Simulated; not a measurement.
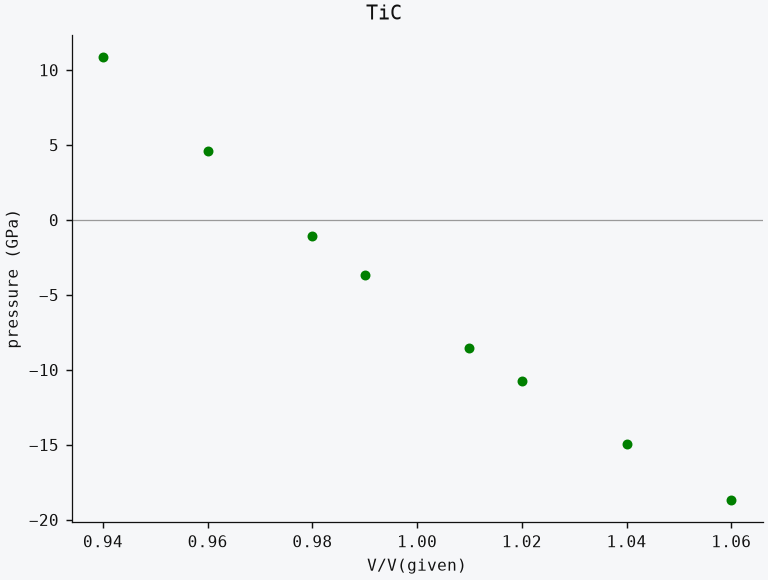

Plotted: pressure against V/V(given) for TiC, space group Fm-3m (No. 225).

Cell as given: a = 3.060 Å, b = 3.060 Å, c = 3.060 Å, α = 60.00°, β = 60.00°, γ = 60.00°; 2 atoms.

How it was computed, with an electronic-structure code: periodic Kohn-Sham DFT of a crystal at fixed atoms, scaled to the stated factor times the given cell; pressure positive in compression. Level: PBEsol.

method frozen-core PAW; relativity scalar; k mesh 14×14×14; occupations Fermi–Dirac; smearing width 0.03 eV; wave cutoff 420 eV; PAW set soft_2.

V(given) is 10.13 Å³/atom.

How does the pressure vary with V/V(given)?

It falls from 10.9 GPa at V/V(given) 0.94 to −18.7 GPa at 1.06, and changes sign near 0.98.

What does the calculation give for the volume at zero pressure from a fit of the pressures?

9.89 Å³/atom.

What does the calculation give for the bulk modulus from that fit?

267 GPa.

Caveats: PAW files made with PBE.

Cost: 8 timed runs behind this (inputs of 2 atoms) needed 2.9 to 3.6 s of wall time each (median 3.5 s), on one thread of Arm Neoverse V1. The hosts were shared, and the program was a development build.
